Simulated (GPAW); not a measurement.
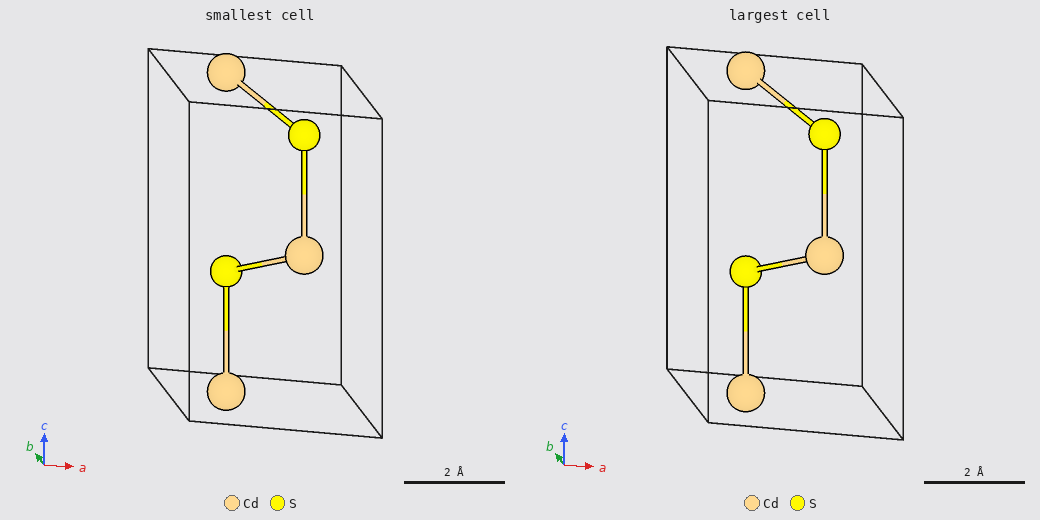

CdS, wurtzite, space group P6₃mc (No. 186), relaxed (cell and atoms, zero pressure) with five choices of dispersion term on top of PBEsol; the smallest and the largest of the relaxed conventional cells are drawn to one scale (sticks follow a distance rule). The start was a structure as deposited in the Crystallography Open Database.

Alike in all runs: GPAW 26.7.0; functional PBEsol; potentials PAW data sets generated in the run's folder for this functional; cutoff 600 eV; k mesh 6 × 6 × 3 on the run's cell of 4 atoms; occupations fermi-dirac, width 0.05 eV; no spin polarisation; no spin-orbit coupling.

```tsv
level	volume (Å³/atom)	a (Å)	c (Å)	gap (eV)
D3(BJ)	23.94	4.081	6.639	1.14
none	24.64	4.121	6.703	1.08
D3(BJ)-ATM	?	?	?	?
D3	23.95	4.084	6.633	1.14
D4	24.18	4.095	6.661	1.12
```

**What does D3(BJ)-ATM give?**

Volume 24.03 Å³/atom; a 4.086 Å; c 6.648 Å; gap 1.13 eV. That is between D3 and D4 in volume.

**Order the levels by the relaxed volume, smallest first.**

D3(BJ) (23.94 Å³/atom), D3 (23.95 Å³/atom), D3(BJ)-ATM (24.03 Å³/atom), D4 (24.18 Å³/atom), none (24.64 Å³/atom). Rows within a few tenths of a per cent can't be told apart.

Gaps are the least found on the k-mesh, which misses some points of high symmetry; where the band edges lie there, the true gap is smaller, at times by an eV.

Caveat: later steps reuse the first step's grids; semilocal functionals give gaps below the measured ones.

Run times: 5 timed runs behind this (inputs of 4 atoms) took 2.7 to 5.3 min of wall time each (median 3.3 min), on one thread of Arm Neoverse V1. For example: PBEsol cell relaxation, 2.7 min; PBEsol+D3 cell relaxation, 3.2 min; PBEsol+D3(BJ) cell relaxation, 3.3 min; PBEsol+D4 cell relaxation, 5.3 min. Each time covers all that its run computed. The hosts were shared with other jobs, which can slow a run.
